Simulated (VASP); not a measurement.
**A series of single points on ScBi**

System: ScBi (Fm-3m, 2 atoms in the cell).
Method: Kohn-Sham DFT of a periodic cell, PBE, VASP PAW PBE potentials, recommended, no spin polarisation (VASP 6.6.1).

The 7 runs differ only in the geometry, by an even scaling of the cell at fixed fractional positions. The structure derives from a Materials Project entry.

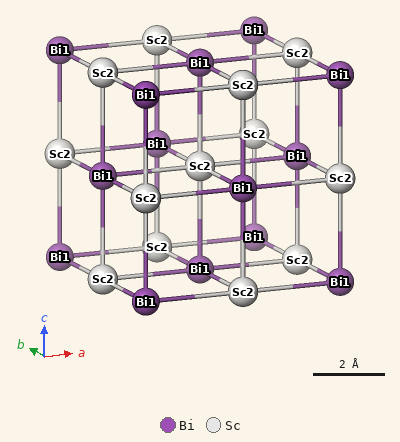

Figure 1. The structure of run 4 (ball-and-stick view of the cell 4 times as large as that of the calculation, set on its symmetry axes, seen slightly off an axis; atoms are numbered from 1 in the order of the input).

## INCAR of run 4
```
SYSTEM = ScBi
PREC = Accurate
ENCUT = 520
EDIFF = 1E-7
ISMEAR = -1
SIGMA = 0.05
LREAL = .False.
LASPH = .True.
NELM = 80
ALGO = Normal
ISIF = 2
LWAVE = .False.
LCHARG = .False.
GGA = PE
NBANDS = 20
```

## KPOINTS of run 4
```
Automatic mesh
0
Gamma
  8 8 8
  0 0 0
```

## POSCAR of run 4
```
ScBi
1.0
    0.0000000000      3.0120973178      3.0120973178
    3.0120973178      0.0000000000      3.0120973178
    3.0120973178      3.0120973178      0.0000000000
Bi Sc
1 1
Direct
    0.0000000000      0.0000000000      0.0000000000
    0.5000000000      0.5000000000      0.5000000000
```

Command:
```bash
cat potpaw_PBE.64/Bi_d/POTCAR potpaw_PBE.64/Sc_sv/POTCAR > POTCAR
mpirun -np 1 vasp_std > vasp.out
```

Run 2 has the same physical settings and fractional positions; its lattice vectors (Å) are:
```
   0.000000    2.971388    2.971388
   2.971388    0.000000    2.971388
   2.971388    2.971388    0.000000
```

## Results, with one run withheld

```tsv
run	volume per atom (Å³)	free energy per atom, from the lowest run given (meV)	pressure (GPa)
1	25.688	23.46	4.41
2	26.235	?	?
3	26.781	3.17	1.49
4	27.328	0.00	0.23
5	27.875	0.92	−0.90
6	28.421	5.49	−1.91
7	28.968	13.34	−2.82
```

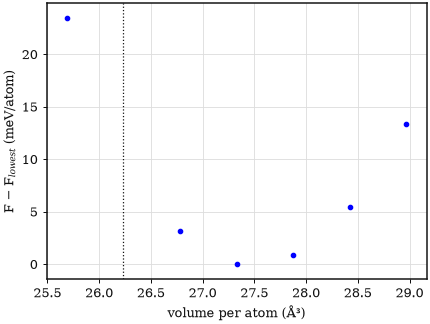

Figure 2. Free energy per atom of the runs given; the dotted line marks run 2.

Estimate the energy of run 2 from the others.

A cubic polynomial in V^(−2/3) (the Birch–Murnaghan form), fitted to the 6 runs given, misses them by at most 0.01 meV per atom. With x = V^(−2/3) − 0.10983 Å⁻², it reads F = −0.12578 − 11.801 x + 9.2856e+05 x² + 9.8649e+05 x³ (meV per atom). At run 2 it gives 10.80 meV per atom, and the run itself gives 10.81. The slope of the fit gives a pressure −dF/dV of 2.95 GPa there, and the run prints 2.87 GPa. The two needn't agree exactly: the fit is approximate, and the printed stress carries an error of its own. The fit has its minimum at 27.471 Å³ per atom, where V d²F/dV² gives 58.1 GPa: the bulk modulus at this level, since symmetry fixes the shape and the positions.

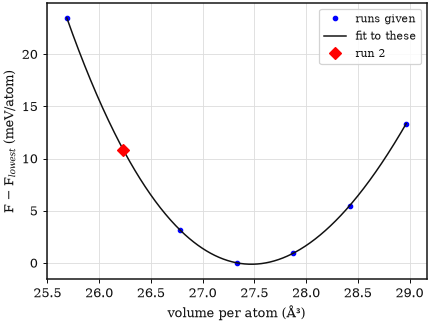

Figure 3. The fit and the withheld run.

## OSZICAR and lines of OUTCAR (run 2)
```
N       E                     dE             d eps       ncg     rms          rms(c)
DAV:   1     0.299428115168E+03    0.29943E+03   -0.13882E+04  1192   0.152E+03
DAV:   2     0.651629776827E+01   -0.29291E+03   -0.28932E+03  1168   0.469E+02
DAV:   3    -0.121091776274E+02   -0.18625E+02   -0.18281E+02  1424   0.139E+02
DAV:   4    -0.128954183234E+02   -0.78624E+00   -0.78473E+00  1624   0.291E+01
DAV:   5    -0.129251768904E+02   -0.29759E-01   -0.29756E-01  1668   0.520E+00    0.688E+00
DAV:   6    -0.114939128763E+02    0.14313E+01   -0.28976E+00  1560   0.195E+01    0.165E+00
DAV:   7    -0.114759436900E+02    0.17969E-01   -0.14474E-01  1444   0.391E+00    0.977E-01
DAV:   8    -0.114731446102E+02    0.27991E-02   -0.37805E-02  1456   0.246E+00    0.264E-01
DAV:   9    -0.114735918857E+02   -0.44728E-03   -0.62253E-03  1604   0.103E+00    0.134E-01
DAV:  10    -0.114732481910E+02    0.34369E-03   -0.18813E-03  1556   0.535E-01    0.389E-02
DAV:  11    -0.114732736311E+02   -0.25440E-04   -0.24554E-04  1564   0.212E-01    0.312E-02
DAV:  12    -0.114732458143E+02    0.27817E-04   -0.44784E-05  1584   0.773E-02    0.950E-03
DAV:  13    -0.114732447055E+02    0.11088E-05   -0.60765E-06  1932   0.228E-02    0.326E-03
DAV:  14    -0.114732446744E+02    0.31091E-07   -0.26643E-07  1388   0.614E-03
   1 F= -.11473245E+02 E0= -.11470513E+02  d E =-.546352E-02
[... from OUTCAR:]
  free energy    TOTEN  =       -11.47324467 eV
  energy without entropy =      -11.46778115  energy(sigma->0) =      -11.47051291
 E-fermi :   6.5388     XC(G=0): -10.2518     alpha+bet :-12.4000
  free  energy   TOTEN  =       -11.4732446744 eV
  energy  without entropy=      -11.4677811531  energy(sigma->0) =      -11.47051291
```

Notes: Spin–orbit coupling is left out, which matters for Bi.

Wall-clock times with 2 atoms in the input: PBE single point, 24 s; PBE equation of state (6 runs), 24 to 28 s each. They ran on one MPI rank of Intel Xeon Platinum 8488C (Sapphire Rapids). Each time covers all that its run computed. The hosts were shared, so the times are rough.
